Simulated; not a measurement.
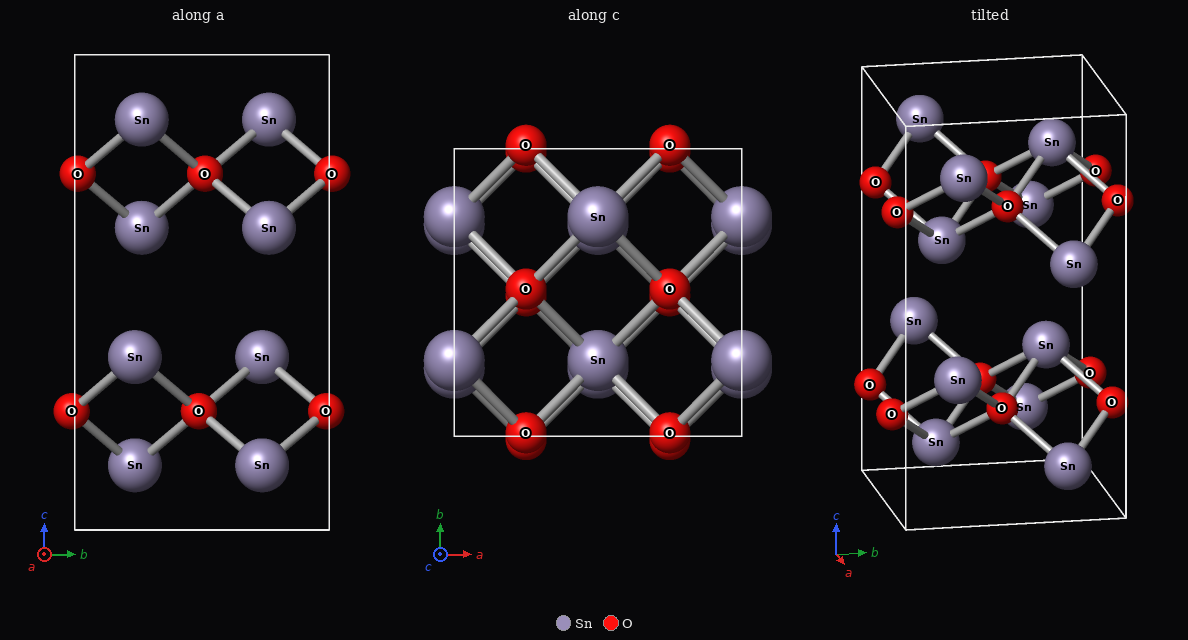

Structure drawing (ball-and-stick), viewed along the a axis, along the c axis and slightly off an axis. The frame is the conventional unit cell; atoms at its boundary are shown with their periodic copies. Cell: a = 5.474 Å, b = 5.476 Å, c = 10.222 Å, α = 90.00°, β = 90.00°, γ = 90.00°.

The stoichiometry is SnO. The space group is Cmce (No. 64); the lattice is base-centred orthorhombic. With Z = 8, the cell contains 8 Sn, 8 O. Sn is surrounded by four O at about 2.3 Å. O bonds to four Sn in a distorted tetrahedral arrangement at about 2.3 Å. The contacts within bonding distance build SnO layers parallel to (001).

The structure comes from a structure listed in the Materials Project. Earlier steps of the study, as a rule a relaxation of our own, may have changed the cell and positions, so they can lie some per cent off the listed ones. A calculation with the program used it as input.

Timing: a run of the PBE single point behind this (8 atoms in its input) took 50 s on 2 threads of Intel Xeon at 2.5 GHz (Skylake/Cascade Lake), with a peak memory of 0.74 GiB. The host was shared, and the program was a development build.
